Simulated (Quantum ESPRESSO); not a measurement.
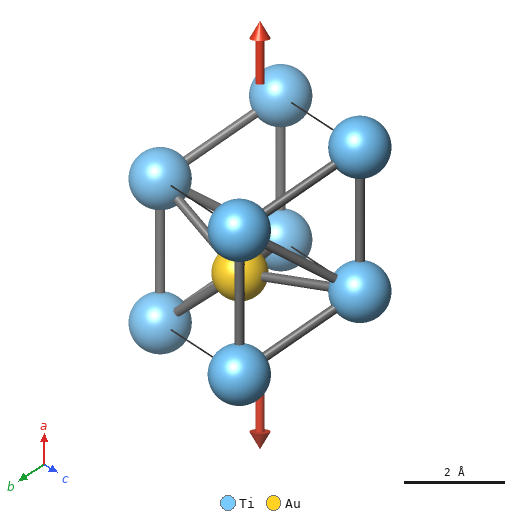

TiAu, space group P-6m2 (No. 187). The run's cell of 2 atoms is drawn unstrained, with atoms on its boundary repeated; the arrows mark the Cartesian direction x (along a), along which it is stretched or compressed while the other dimensions are held. The atoms were relaxed at each strain. The cell is a structure listed in the Materials Project. Other forms of this composition are known.

Alike in all runs: Quantum ESPRESSO 7.5; functional PBEsol; potentials GBRV 1.5 PBEsol; cutoff 612 eV; k mesh 10 × 10 × 6 on the run's cell of 2 atoms; occupations fermi-dirac, width 0.05 eV; no spin polarisation; no spin-orbit coupling. Stress is positive in compression.

| strain (%) | ΔE (meV/atom) | stress along x (GPa) | stress across, z (GPa) |
| --- | --- | --- | --- |
| −4 | -23.5 | -3.33 | -2.75 |
| −2 | -14.0 | -5.32 | -5.39 |
| −1 | -7.6 | -6.38 | -6.61 |
| 0 | 0.0 | -7.34 | -7.80 |
| +1 | ? | ? | ? |
| +2 | 18.0 | -8.94 | -10.13 |
| +4 | 39.2 | -10.34 | -12.19 |

### Fit the stress along the strain with a parabola, read off its slope at zero strain, and fill in the missing row.

The slope at zero strain is -88 GPa per unit strain, so the relaxed-ion stiffness of this cell along x (C11 in these Cartesian axes) is about 88 GPa. The fit puts the stress at +1 % at -8.14 GPa. The run gave -8.20 GPa along, -9.00 GPa across and ΔE = 8.6 meV/atom.

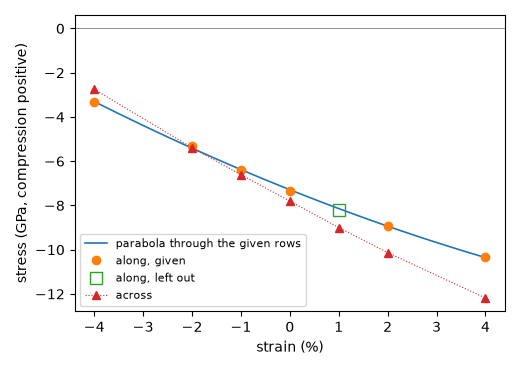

Stress against strain.

Caveat: the slope belongs to a cell under 7 GPa of tension, not to the crystal at rest; spin-orbit coupling is left out, which matters for Au, if less for volumes and forces than for levels.

Timing: 7 timed runs behind this (PBEsol relaxation; inputs of 2 atoms) took 19 s to 2.6 min of wall time each (median 2 min), on 2 MPI ranks of Arm Neoverse V2. Launch command: `OMP_NUM_THREADS=1 mpirun -n 2 pw.x -nk 2 -in pw.in > pw.out`. The hosts were shared with other jobs, which can slow a run.
